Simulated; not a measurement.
Fermi surface of LaTe (space group Fm-3m, No. 225) from first principles.

Input

```yaml
crystal:
  lattice:
    - [0.0, 3.218, 3.218]
    - [3.218, 0.0, 3.218]
    - [3.218, 3.218, 0.0]
  atoms:
    - { symbol: La, position: [0.0, 0.0, 0.0] }
    - { symbol: Te, position: [0.5, 0.5, 0.5] }
basis:
  ecutwfc: 420
kpoints:
  mp_grid: { grid: [10, 10, 10] }
hamiltonian:
  xc: pbe
  pseudopotentials: { kind: paw }
scf:
  occupations: { method: gaussian, width: 0.05 }
output:
  forces: true
  eigenvalues: true
  eigenstates:
    nscf_kmesh: { grid: [32, 32, 32] }
    top_band: c6
    de_dk: true
    localisation: true
  stress: true
checkpoint:
  write: ck
  compress: false
  write_wavefunctions: false
  write_every: 100000
```

Run with:

```sh
dft run input.yaml --threads 1 --pin off --max-ram 3072MiB --backend cpu --events-out ev --progress --plain --runs-dir out
```

Computed with DFT PBE, scalar-relativistic, plane waves, PAW; levels and slopes on a dense k mesh at the converged density. No spin polarisation. Mesh 32×32×32, interpolated with the band slopes. Unrelaxed database geometry.

One band crosses the Fermi level; this is a three-dimensional metal. Two further bands (15 and 16) only graze it, by no more than 10 meV, and are left out of the picture of the sheets. The density of states at the Fermi level is 1.6 states/eV per primitive cell. The intraband plasma frequency is 4.8 eV in all directions.

Band 14: a sheet that is open in all directions, neither an electron nor a hole pocket (the band is filled at X, K and U and empty at L and W); weight La (69 %) and Te (31 %).
Weights are shares of the states' density in the atoms' Voronoi cells.
The shape of the surface of band 14 changes its kind within 0.06 eV of this level, so small parts may appear, vanish, join or separate.

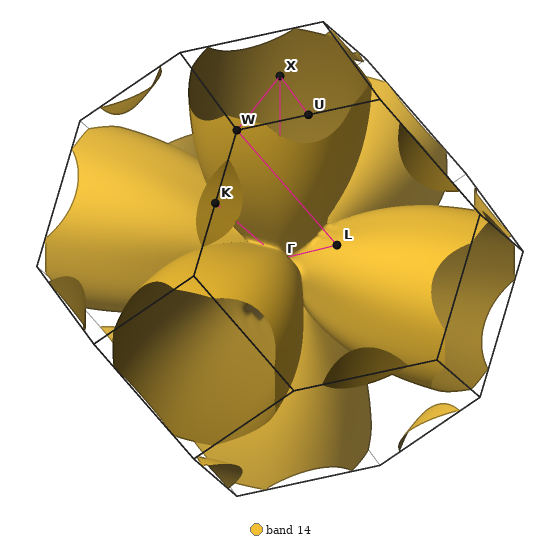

One band crosses. The brighter face of a sheet looks towards empty states.

Spin-orbit coupling is left out; with La and Te it can split, shift or remove sheets. A band edge lies within 0.03 eV of the Fermi level, so pockets and density of states there aren't settled. Necks and pockets thinner than about two mesh steps aren't resolved, so separate pockets may in truth be joined.

Time for the whole run: 49 s on 1 thread of Arm Neoverse V2 (shared host), peak memory 0.8 GiB.
